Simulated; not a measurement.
System: Si₂N₂O, space group Cmc2_1 (No. 36).

The given structure:
```cif
data_structure
_symmetry_space_group_name_H-M 'P 1'
_symmetry_Int_Tables_number 1
_cell_length_a 5.2707
_cell_length_b 5.2707
_cell_length_c 4.8967
_cell_angle_alpha 90.000
_cell_angle_beta 90.000
_cell_angle_gamma 63.518
_cell_volume 121.76
loop_
_atom_site_label
_atom_site_type_symbol
_atom_site_fract_x
_atom_site_fract_y
_atom_site_fract_z
_atom_site_occupancy
Si1 Si 0.02657 0.32738 0.27555 1
Si2 Si 0.97343 0.67262 0.77555 1
Si3 Si 0.67262 0.97343 0.27555 1
Si4 Si 0.32738 0.02657 0.77555 1
N1 N 0.09575 0.34285 0.61978 1
N2 N 0.90425 0.65715 0.11978 1
N3 N 0.65715 0.90425 0.61978 1
N4 N 0.34285 0.09575 0.11978 1
O1 O 0.79020 0.20980 0.22533 1
O2 O 0.20980 0.79020 0.72533 1
```

Computed with an electronic-structure code: infrared-active and silent optical phonons at the zone centre of an insulator with atoms at rest in the given cell, intensity summed over the level, zero macroscopic field, imaginary frequencies are negative; PAW. Level: PBE, no spin polarisation.

wave cutoff 420 eV; k mesh 6×6×6; occupations fixed; pressure 0 GPa.

Describe the result: the infrared spectrum of the zone-centre phonons.

The strongest infrared line is at 889.1 cm⁻¹, followed by 857.2 (86 % of it), 947.6 (37 % of it) and 863.3 (32 % of it).

```json
{"frequency (cm⁻¹)": "176.8", "infrared ((D/Å)²/amu)": "0.004"}
{"frequency (cm⁻¹)": "208.9", "infrared ((D/Å)²/amu)": "0.168"}
{"frequency (cm⁻¹)": "241.2", "infrared ((D/Å)²/amu)": "0.637"}
{"frequency (cm⁻¹)": "268.4", "infrared ((D/Å)²/amu)": "0"}
{"frequency (cm⁻¹)": "308.3", "infrared ((D/Å)²/amu)": "1.1"}
{"frequency (cm⁻¹)": "353.1", "infrared ((D/Å)²/amu)": "5.55"}
{"frequency (cm⁻¹)": "387.7", "infrared ((D/Å)²/amu)": "0"}
{"frequency (cm⁻¹)": "412.9", "infrared ((D/Å)²/amu)": "9.37"}
{"frequency (cm⁻¹)": "413.3", "infrared ((D/Å)²/amu)": "0.634"}
{"frequency (cm⁻¹)": "434.8", "infrared ((D/Å)²/amu)": "0"}
{"frequency (cm⁻¹)": "466.2", "infrared ((D/Å)²/amu)": "3.44"}
{"frequency (cm⁻¹)": "489.0", "infrared ((D/Å)²/amu)": "13.1"}
{"frequency (cm⁻¹)": "600.4", "infrared ((D/Å)²/amu)": "0"}
{"frequency (cm⁻¹)": "628.5", "infrared ((D/Å)²/amu)": "0.139"}
{"frequency (cm⁻¹)": "650.7", "infrared ((D/Å)²/amu)": "1.45"}
{"frequency (cm⁻¹)": "703.1", "infrared ((D/Å)²/amu)": "0.075"}
{"frequency (cm⁻¹)": "704.9", "infrared ((D/Å)²/amu)": "0.37"}
{"frequency (cm⁻¹)": "857.2", "infrared ((D/Å)²/amu)": "65.5"}
{"frequency (cm⁻¹)": "863.3", "infrared ((D/Å)²/amu)": "24.2"}
{"frequency (cm⁻¹)": "880.7", "infrared ((D/Å)²/amu)": "0"}
{"frequency (cm⁻¹)": "889.1", "infrared ((D/Å)²/amu)": "76.3"}
{"frequency (cm⁻¹)": "909.9", "infrared ((D/Å)²/amu)": "19"}
{"frequency (cm⁻¹)": "945.9", "infrared ((D/Å)²/amu)": "0"}
{"frequency (cm⁻¹)": "947.6", "infrared ((D/Å)²/amu)": "28.3"}
{"frequency (cm⁻¹)": "949.2", "infrared ((D/Å)²/amu)": "1.07"}
{"frequency (cm⁻¹)": "1034.1", "infrared ((D/Å)²/amu)": "24"}
{"frequency (cm⁻¹)": "1034.3", "infrared ((D/Å)²/amu)": "0"}
```

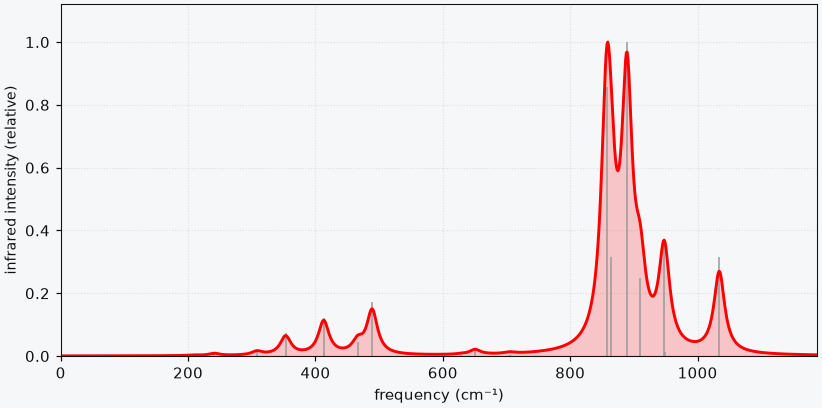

Lines are broadened by Lorentzians of 20 cm⁻¹ full width; the spectrum is scaled to its strongest line. These are zero-field (TO) frequencies; inactive modes don't show.

Run time: the PBE phonon run behind this took 5.3 min of wall time on 4 threads of AMD EPYC (Zen 3), with a peak memory of 2.1 GiB. Launch command: `dft run input.yaml --threads 4 --pin off --max-ram 12288MiB --backend cpu --events-out ev --progress --plain --runs-dir out`. The host was shared, and the program was a development build.
